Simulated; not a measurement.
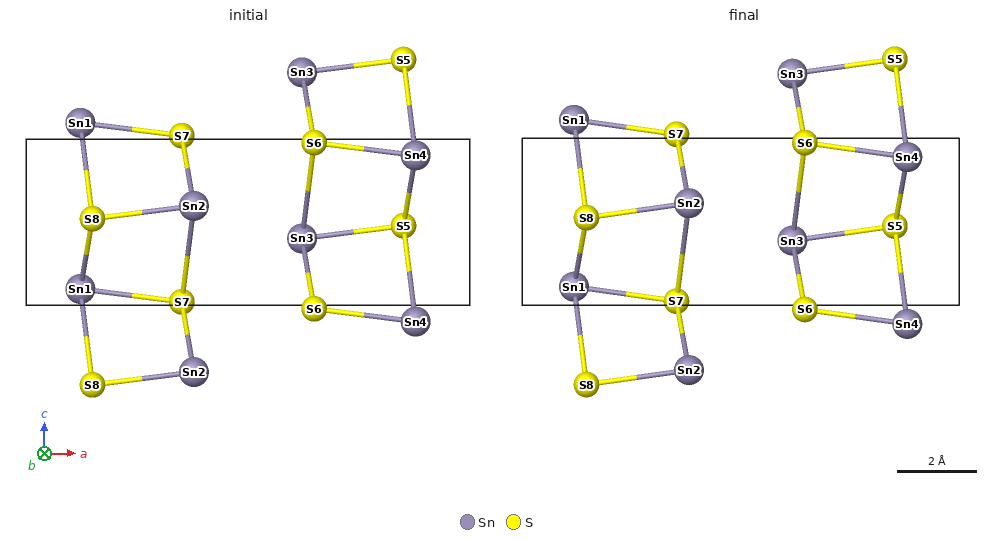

The structure of solid SnS (set up in Pnma) before (left) and after (right) a relaxation, at one scale.

The picture is a ball-and-stick view of the cell of the calculation, seen along the b axis.

Method: DFT PBE+D3(BJ), scalar-relativistic, plane waves, PAW; settings changed.

Input file:
```yaml
crystal:
  lattice:
    - [11.32, 0.0, 0.0]
    - [0.0, 4.05, 0.0]
    - [0.0, 0.0, 4.242]
  atoms:
    - { symbol: Sn, position: [0.122, 0.25, 0.0981] }
    - { symbol: Sn, position: [0.378, 0.75, 0.5981] }
    - { symbol: Sn, position: [0.622, 0.25, 0.4019] }
    - { symbol: Sn, position: [0.878, 0.75, 0.9019] }
    - { symbol: S, position: [0.8507, 0.25, 0.479] }
    - { symbol: S, position: [0.6493, 0.75, 0.979] }
    - { symbol: S, position: [0.3507, 0.25, 0.021] }
    - { symbol: S, position: [0.1493, 0.75, 0.521] }
basis:
  ecutwfc: "51.4 Ry"
kpoints:
  mp_grid: { grid: [4, 8, 6] }
hamiltonian:
  xc: pbe
  dispersion: d3bj
scf:
  occupations: { method: gaussian, width: 0.02 }
output:
  forces: true
  eigenvalues: true
  stress: true
relax:
  adjacent_minimum: "off"
  f_tol: 0.005
  max_steps: 80
  cell: { stress_tol: 0.05 }
```

Launched with:
```bash
dft run input.yaml --threads 2 --pin off --max-ram 5120MiB --backend cpu --events-out ev --progress --plain --runs-dir out
```

Question: Describe what moved and what it gained.

Answer: The largest moves relative to the cell, 0.071 Å, are those of Sn1, Sn2, Sn3 and Sn4. Sn2 goes roughly along [1 0 3]. By element the largest moves are Sn 0.071 Å, S 0.031 Å. The volume changes by −2.3 %, with a 11.320 → 11.150 Å (−1.5 %), b 4.050 → 4.000 Å (−1.2 %), c 4.242 → 4.259 Å (+0.4 %). Some distances before and after: Sn1–S8 2.723 → 2.683 Å, Sn1–S7 2.609 → 2.641 Å, Sn1–S8 (another image) 3.192 → 3.217 Å. The space group stays Pnma (No. 62). The energy falls by 25.8 meV per cell of the calculation in 6 accepted moves (8 points after the start). Largest force component: 0.098 eV/Å at the start, 0.00062 eV/Å at the end. The pressure goes from −0.82 to 0.00 GPa. The line search rejected the trial step at point 1 of the run. At 1 point the geometry stayed and the basis and grid were re-selected for the new cell (energy shift of less than 0.05 meV per cell of the calculation at most each time).
